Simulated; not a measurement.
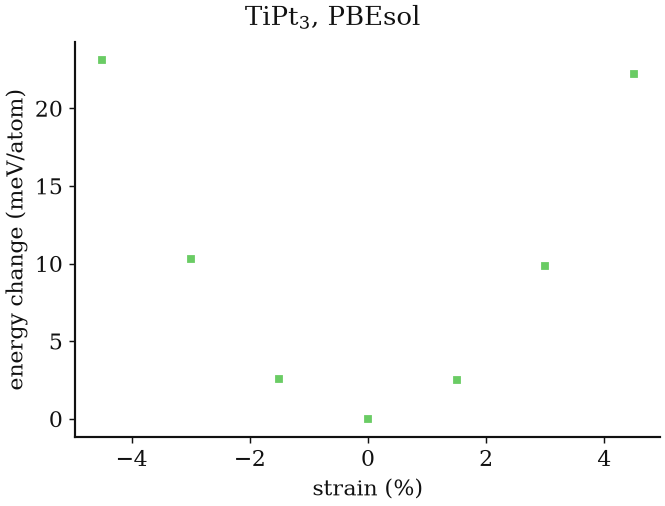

Plotted: energy change against strain for TiPt₃, space group Pm-3m (No. 221).

Structure:
```yaml
crystal:
  lattice:
    - [3.89935, 0.00000, 0.00000]
    - [0.00000, 3.89935, 0.00000]
    - [0.00000, 0.00000, 3.89935]
  atoms:
    - { symbol: Ti, position: [0.00000, 0.00000, 0.00000] }
    - { symbol: Pt, position: [0.00000, 0.50000, 0.50000] }
    - { symbol: Pt, position: [0.50000, 0.00000, 0.50000] }
    - { symbol: Pt, position: [0.50000, 0.50000, 0.00000] }
```

Method: energy, stress and cell of a relaxed crystal along a series of strains, atoms and what the cell freedom names relaxed within the symmetry; stress is positive in compression; plane waves with PAW datasets, Γ-centred k mesh; energies extrapolated to zero smearing. Level: PBEsol, no spin polarisation.

- wave cutoff: 420 eV
- k mesh: 14×14×14
- occupations: Gaussian
- smearing width: 0.1 eV
- strain kind: uniaxial along a
- cell freedom: lengths b and c free, angles held

From this curve and the settings, what does the calculation give for the volume change, c/a and stress xx at the same points?

The volume change rises from −1.13 % at strain −4.5 % to 1.62 % at 4.5 %. The c/a falls from 1.0654 at strain −4.5 % to 0.9436 at 4.5 %. The stress xx falls from 10.66 GPa at strain −4.5 % to −10.98 GPa at 4.5 %, and changes sign near 0.0 %.

```json
{"strain (%)": "-4.5", "volume change (%)": "-1.13", "c/a": "1.0654", "stress xx (GPa)": "10.66"}
{"strain (%)": "-3.0", "volume change (%)": "-0.80", "c/a": "1.0425", "stress xx (GPa)": "7.22"}
{"strain (%)": "-1.5", "volume change (%)": "-0.41", "c/a": "1.0208", "stress xx (GPa)": "3.64"}
{"strain (%)": "0.0", "volume change (%)": "0.00", "c/a": "1.0000", "stress xx (GPa)": "0.06"}
{"strain (%)": "1.5", "volume change (%)": "0.50", "c/a": "0.9803", "stress xx (GPa)": "-3.62"}
{"strain (%)": "3.0", "volume change (%)": "1.02", "c/a": "0.9615", "stress xx (GPa)": "-7.24"}
{"strain (%)": "4.5", "volume change (%)": "1.62", "c/a": "0.9436", "stress xx (GPa)": "-10.98"}
```

Wall times with 4 atoms in the input: PBEsol single point, 9.9 s on one thread of Arm Neoverse V2; PBEsol cell relaxation (6 runs), 2.2 to 2.6 min each on one thread of Intel Xeon Platinum 8259CL (Skylake/Cascade Lake). Launch command: `dft run input.yaml --threads 1 --pin off --max-ram 2560MiB --backend cpu --events-out ev --progress --plain --runs-dir out`. Each time covers all that its run computed. The hosts were shared, so the times are rough. The program was a development build.
